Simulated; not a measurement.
# CaCl2 (P4_2/mnm): reference runs

How does CaCl2 come out in PBE? The cell is run as given and disturbed.

All numbers are computed with an electronic-structure code; they aren't measurements. Logs are shortened: lines on timing, memory, paths and dates and some standing lists are left out, and cuts for length are marked.

## 1. The crystal as given

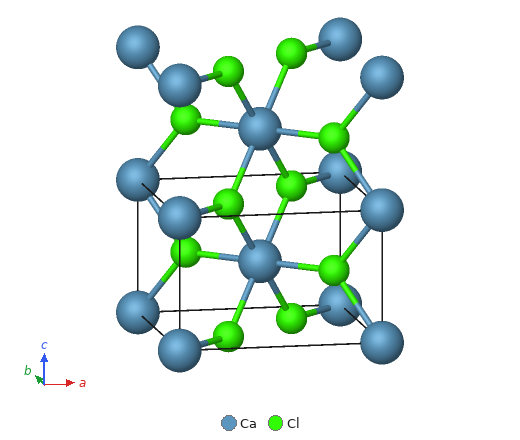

The structure, seen slightly off an axis (calcium blue, chlorine green).

The cell comes from a database or a generator and needn't be the stable form of this composition.

## 2. Single point, PBE

The input, input.yaml:

```yaml
crystal:
  lattice:
    - [6.40523845, 0.0, 0.0]
    - [0.0, 6.40523845, 0.0]
    - [0.0, 0.0, 4.18432545]
  atoms:
    - { symbol: Ca, position: [0.0, 0.0, 0.0] }
    - { symbol: Ca, position: [0.5, 0.5, 0.5] }
    - { symbol: Cl, position: [0.19679613, 0.80320387, 0.5] }
    - { symbol: Cl, position: [0.30320387, 0.30320387, 0.0] }
    - { symbol: Cl, position: [0.80320387, 0.19679613, 0.5] }
    - { symbol: Cl, position: [0.69679613, 0.69679613, 0.0] }
hamiltonian:
  xc: pbe
  pseudopotentials: { kind: paw }
kpoints:
  mp_grid: { grid: [4, 4, 7] }
scf:
  occupations: { method: fermi_dirac, width: 0.05 }
output:
  forces: true
  stress: true
  eigenvalues: true
  write_density: true
  write_potential: true
  elf: true
  volumetric_format: npy
```

Potentials or basis: built-in PAW.

Run with:

```
dft run input.yaml --threads 2 --pin off --max-ram 5120MiB --backend cpu --events-out ev --progress --plain --runs-dir out
```

The log of the run:

```text
Warning: RAYON_NUM_THREADS=2 ignored (pool sized by the plan → 2); use --threads N
Engine: dft, x86_64-unknown-linux-gnu
Pseudopotentials: kind: paw
Pseudopotential: Ca, paw, valence charge 10, recommended cutoff 420 eV (normal), Ca.paw
Pseudopotential: Cl, paw, valence charge 7, recommended cutoff 420 eV (normal), Cl.paw
Functional definition: PBE
  parameter kappa = 0.804
  parameter beta = 0.06672455060314922
  exchange = pbe_x(kappa = kappa, mu = beta*pi^2/3)
  correlation = pbe_c(beta = beta)
Crystal: 6 atoms, lattice volume = 171.671 Å³
Basis set: ecut = 420 eV, 3337 PW (Γ), exchange–correlation on 90×90×60 points (8 copies of the dense FFT grid, shifted against one another)
Bands: 30, of which v1, the nominal top of the filled ones, is band 24 counted from 1 (23 counted from 0)
Symmetry: 16 space group operations
Space group: P42/mnm (ITA 136), of the structure as read, at distance tolerance 5.6e-5 Å
k-points: 24 of 112
Non-local potential: Ca, projectors of the file, l = 0: 3, l = 1: 2, l = 2: 2
Non-local potential: Cl, projectors of the file, l = 0: 2, l = 1: 2, l = 2: 2
PAW form: soft (Blöchl's): semilocal exchange-correlation on the pseudo side does not see the compensation charge
PAW one-centre angular grid: Ca, 110 points (default); XC on 64 Gauss nodes
PAW one-centre angular grid: Cl, 110 points (default); XC on 64 Gauss nodes
Initial density: superposition of atomic densities (neutral atoms: chi_scale 0, normalization atom), corrected by the library's trained network
Initial wavefunctions: pseudopotential atomic-orbital guess
Functional: x = pbe(κ = 0.804, μ = 0.2195149727645171), c = pbe(β = 0.06672455060314922)
SCF iter   1: F=—  HF=-7966.187884 eV  |F-HF|=—  |Δ(HF+E_count)|=         —  Δρ=5.26e-4  dr2=3.03e-4  ethr=1.77e-3  ⟨swp⟩=10.0  Hψ=4106  notcnv=0
preconditioner: auto → Resta (q_TF=auto, 2.206 Å⁻¹)  ε∞=2.7  [insulator: Δε(μ)=5.323 eV  Ē_g=14.610 eV  σ=0.050 eV  W_gap=1.00  n_scr=38 (ndim 8)  ℏωp=18.8 eV  f_vac=0.095  D(μ)=0.00/eV (n_scr^D=0)  ε∞_Penn≈2.7]
SCF iter   2: F=—  HF=-7966.189527 eV  |F-HF|=—  |Δ(HF+E_count)|=   1.64e-3  Δρ=3.68e-4  dr2=3.40e-4  ethr=6.31e-7  ⟨swp⟩=3.5  Hψ=1847  notcnv=0  defer=3
SCF iter   3: F=—  HF=-7966.189519 eV  |F-HF|=—  |Δ(HF+E_count)|=   7.68e-6  Δρ=2.02e-4  dr2=8.40e-5  ethr=6.31e-7  ⟨swp⟩=2.1  Hψ=934  notcnv=0  defer=3
SCF iter   4: F=—  HF=-7966.189578 eV  |F-HF|=—  |Δ(HF+E_count)|=   5.88e-5  Δρ=4.86e-5  dr2=4.41e-6  ethr=1.75e-7  ⟨swp⟩=2.0  Hψ=1066  notcnv=0  defer=4
SCF iter   5: F=—  HF=-7966.189582 eV  |F-HF|=—  |Δ(HF+E_count)|=   4.38e-6  Δρ=2.35e-5  dr2=1.55e-6  ethr=9.19e-9  ⟨swp⟩=2.2  Hψ=1051  notcnv=0  defer=4
SCF iter   6: F=—  HF=-7966.189582 eV  |F-HF|=—  |Δ(HF+E_count)|=   2.14e-7  Δρ=7.49e-6  dr2=1.71e-7  ethr=3.23e-9  ⟨swp⟩=2.3  Hψ=1045  notcnv=0  defer=4
SCF iter   7: F=-7966.189582 eV  HF=-7966.189582 eV  |F-HF|=2.16e-8  |Δ(HF+E_count)|=   4.11e-8  Δρ=2.94e-6  dr2=2.92e-8  ethr=2.08e-10  ⟨swp⟩=13.1  Hψ=4952  notcnv=0
SCF 1 converged in 7 iterations: F = -7966.189582 eV  dr2 = 2.92e-8
SCF converged after 7 iterations
Free energy (F): -7966.189582 eV
Harris-Foulkes:  -7966.189582 eV  (|F-HF|=2.16e-8)
Internal energy: -7966.189582 eV  (E = F + TS)
E sigma→0 (E₀):  -7966.189582 eV
Fermi energy:    4.308297 eV
--- Per-component energies (eV) ---
  E_band       = -442.171264
  E_kinetic    = 1202.087531
  E_local      = -2842.563316  (includes V_loc(G=0)·N_el)
  E_nonlocal   = 240.491631
  E_hartree    = 953.964060
  E_xc         = -705.329657
  E_vxc        = -833.392836  (∫ρ·V_xc dr)
  E_paw        = -4354.094320  (= ΣΔE_a)
  E_vpaw       = -116.724034  (= ΣTr[D̂ρ^β])
  E_aug_tail   = 0.000346  (compensation charges beyond the density's cutoff)
  E_ewald      = -2460.745857
  E_smearing   = -0.000000  (= −TS)
  E_closure    = 0.000000  (closes the sum)
  Σ components = -7966.189582   (vs F -7966.189582, Δ=0.00e0)
--- Forces (eV/Å), atoms counted from 1 ---
  atom   1  Ca     0.00000000    -0.00000000     0.00000000
  atom   2  Ca     0.00000000    -0.00000000    -0.00000000
  atom   3  Cl    -0.00729660     0.00729660     0.00000000
  atom   4  Cl     0.00729660     0.00729660    -0.00000000
  atom   5  Cl     0.00729660    -0.00729660    -0.00000000
  atom   6  Cl    -0.00729660    -0.00729660     0.00000000
  max |Σ_I F_I| component: 2.60e-18 eV/Å
--- Stress (GPa, compression-positive) ---
        0.638541       0.000000       0.000000
        0.000000       0.638541       0.000000
        0.000000       0.000000       0.529769
  P = ⅓ Tr σ = 0.6023 GPa (6.023 kbar)
--- Band table (eV; the first three rows and the last of 24) ---
  k-point 0: bands = ["-36.8799", "-36.8787", "-17.9448", "-17.9448", "-17.8977", "-17.8977", "-17.8791", "-17.8736", "-11.5039", "-11.1269", "-11.0117", "-11.0117", "-1.1493", "-0.2251", "-0.0927", "0.2984", "0.2984", "0.3755", "0.3755", "0.4143", "1.1199", "1.3668", "1.3668", "1.6215", "6.9598", "7.1297", "7.5069", "7.8944", "7.8944", "7.8997"]
  k-point 1: bands = ["-36.8793", "-36.8783", "-17.9389", "-17.9389", "-17.8973", "-17.8973", "-17.8953", "-17.8907", "-11.4520", "-11.1100", "-11.0240", "-11.0240", "-1.0527", "-0.1988", "-0.0055", "0.1654", "0.1654", "0.2597", "0.5136", "0.5136", "0.8578", "1.2875", "1.2875", "1.5506", "7.1907", "7.5065", "7.6951", "7.7943", "7.7943", "7.8378"]
  k-point 2: bands = ["-36.8781", "-36.8774", "-17.9314", "-17.9285", "-17.9251", "-17.9251", "-17.8971", "-17.8971", "-11.3237", "-11.0832", "-11.0517", "-11.0517", "-0.8019", "-0.1638", "-0.0352", "0.0939", "0.0939", "0.2410", "0.3228", "0.5966", "0.5966", "1.1019", "1.1019", "1.3360", "7.6548", "7.7546", "7.8090", "7.8090", "8.0019", "8.4152"]
  k-point 23: bands = ["-36.8769", "-36.8769", "-17.9591", "-17.9591", "-17.9128", "-17.9128", "-17.8985", "-17.8985", "-11.1229", "-11.1229", "-11.0903", "-11.0903", "-0.7513", "-0.7513", "-0.2894", "-0.2894", "0.3224", "0.3224", "0.5424", "0.5424", "1.1167", "1.1167", "1.2483", "1.2483", "7.8020", "7.8020", "7.8150", "7.8150", "8.3416", "8.3416"]
```

Wall time 8.1 s (2 threads of Intel Xeon at 2.70GHz, shared host); peak memory 0.47 GiB.

What came out:

```yaml
Free_energy: -7966.1896 eV
Pressure: 0.6 GPa
Largest_force: 0.010 eV/Å
Band_gap_on_the_k_mesh: 5.34 eV, direct
```

Forces in eV/Å, atoms in the order of the input:
```
Ca   0.000  0.000  0.000
Ca   0.000  0.000  0.000
Cl  -0.007  0.007  0.000
Cl   0.007  0.007  0.000
Cl   0.007 -0.007  0.000
Cl  -0.007 -0.007  0.000
```

Stress tensor (GPa, compression positive):
```
0.64 0.00 0.00
0.00 0.64 0.00
0.00 0.00 0.53
```

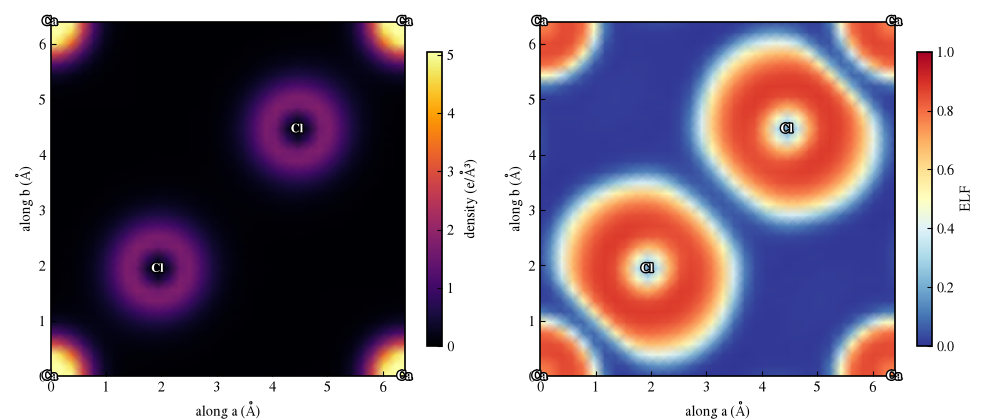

Density (left) and ELF (right) in the ab plane at z = 0.000 (fractional), which holds Ca and Cl. Only atoms in the plane are labelled; the density scale stops at 5.05 e/Å³. Both are smooth pseudo-fields of the valence electrons: close to the nuclei they are not physical.

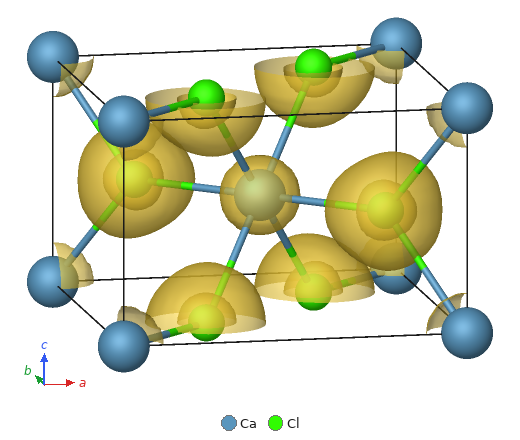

Surface of ELF = 0.82, just under the lower of the main maxima, in one cell; it is cut at the cell's faces.

Maxima of ELF: 0.88 in the shell around Cl, 0.8 Å from Cl.

Caveat: odd divisions of the mesh miss points on the zone boundary, where band edges often lie, so the gap on the mesh can be too wide. A k mesh can miss the band edges.

## 3. Single point, PBE (atoms moved at random, drawn with an rms of 0.05 Å)

The input, input.yaml:

```yaml
crystal:
  lattice:
    - [6.40523845, 0.0, 0.0]
    - [0.0, 6.40523845, 0.0]
    - [0.0, 0.0, 4.18432545]
  atoms:
    - { symbol: Ca, position: [0.005716, 0.007929, 0.005529] }
    - { symbol: Ca, position: [0.502134, 0.501337, 0.491565] }
    - { symbol: Cl, position: [0.193799, 0.804943, 0.493057] }
    - { symbol: Cl, position: [0.310534, 0.297519, 0.000574] }
    - { symbol: Cl, position: [0.803593, 0.198696, 0.498674] }
    - { symbol: Cl, position: [0.696577, 0.691757, -0.007738] }
hamiltonian:
  xc: pbe
  pseudopotentials: { kind: paw }
kpoints:
  mp_grid: { grid: [4, 4, 7] }
scf:
  occupations: { method: fermi_dirac, width: 0.05 }
output:
  forces: true
  stress: true
  eigenvalues: true
```

Potentials or basis: built-in PAW.

Run with:

```
dft run input.yaml --threads 2 --pin off --max-ram 5120MiB --backend cpu --events-out ev --progress --plain --runs-dir out
```

The log of the run:

```text
Warning: RAYON_NUM_THREADS=2 ignored (pool sized by the plan → 2); use --threads N
[... 8 set-up lines as earlier in the session ...]
[... 52 lines left out ...]
  atom   6  Cl     0.12324783     0.16370432     0.01199263
  max |Σ_I F_I| component: 2.97e-6 eV/Å
--- Stress (GPa, compression-positive) ---
        0.735220       0.041660       0.127692
        0.041660       0.702347       0.010183
        0.127692       0.010183       0.706988
  P = ⅓ Tr σ = 0.7149 GPa (7.149 kbar)
--- Band table (eV; the first three rows and the last of 58) ---
  k-point 0: bands = ["-36.8814", "-36.8527", "-17.9414", "-17.9351", "-17.8891", "-17.8795", "-17.8787", "-17.8506", "-11.5104", "-11.1420", "-11.0118", "-10.9957", "-1.1483", "-0.2366", "-0.0901", "0.2907", "0.3152", "0.3491", "0.3730", "0.4207", "1.1107", "1.3611", "1.3692", "1.6190", "6.9747", "7.1284", "7.5256", "7.8967", "7.9109", "7.9208"]
  k-point 1: bands = ["-36.8810", "-36.8522", "-17.9350", "-17.9306", "-17.8956", "-17.8872", "-17.8796", "-17.8678", "-11.4582", "-11.1269", "-11.0244", "-11.0055", "-1.0522", "-0.2092", "-0.0059", "0.1525", "0.1705", "0.2593", "0.5093", "0.5208", "0.8493", "1.2807", "1.2903", "1.5495", "7.2040", "7.5071", "7.7021", "7.7971", "7.8075", "7.8616"]
  k-point 2: bands = ["-36.8799", "-36.8511", "-17.9330", "-17.9213", "-17.9197", "-17.9063", "-17.8821", "-17.8805", "-11.3302", "-11.1084", "-11.0526", "-11.0228", "-0.8032", "-0.1720", "-0.0487", "0.0850", "0.0982", "0.2480", "0.3150", "0.6042", "0.6123", "1.0911", "1.1008", "1.3400", "7.6599", "7.7434", "7.8077", "7.8455", "8.0123", "8.3931"]
  k-point 57: bands = ["-36.8790", "-36.8502", "-17.9622", "-17.9373", "-17.9142", "-17.9054", "-17.8839", "-17.8771", "-11.1633", "-11.1263", "-11.0897", "-11.0495", "-0.7546", "-0.7512", "-0.2911", "-0.2866", "0.3030", "0.3121", "0.5500", "0.5782", "1.0999", "1.1149", "1.2386", "1.2550", "7.7764", "7.8074", "7.8313", "7.8552", "8.3332", "8.3395"]
```

Run time: 13 s. Hardware: 2 threads of Intel Xeon at 2.70GHz, shared host; peak memory 0.53 GiB.

What came out:

```
Free energy            : -7966.1710 eV
Pressure               : 0.7 GPa
Largest force          : 0.317 eV/Å
Band gap on the k mesh : 5.36 eV, direct
```

Forces on the atoms (eV/Å):
```
Ca  -0.200 -0.177 -0.170
Ca  -0.050  0.038  0.079
Cl   0.059 -0.073  0.120
Cl   0.027  0.080 -0.089
Cl   0.041 -0.032  0.048
Cl   0.123  0.164  0.012
```

Levels at points of the mesh, in eV from the valence-band top:
```
             k point  band 22  band 23  band 24  band 25  band 26  band 27
  (0.00, 0.00, 0.00)    -0.26    -0.25     0.00     5.36     5.51     5.91
 (0.00, -0.50, 0.00)    -0.82    -0.34    -0.29     5.75     5.77     6.54
 (-0.50, 0.00, 0.00)    -0.80    -0.36    -0.29     5.75     5.77     6.51
(-0.50, -0.50, 0.00)    -0.67    -0.59    -0.58     5.62     5.64     6.32
```

Caveat: odd divisions of the mesh miss points on the zone boundary, where band edges often lie, so the gap on the mesh can be too wide.
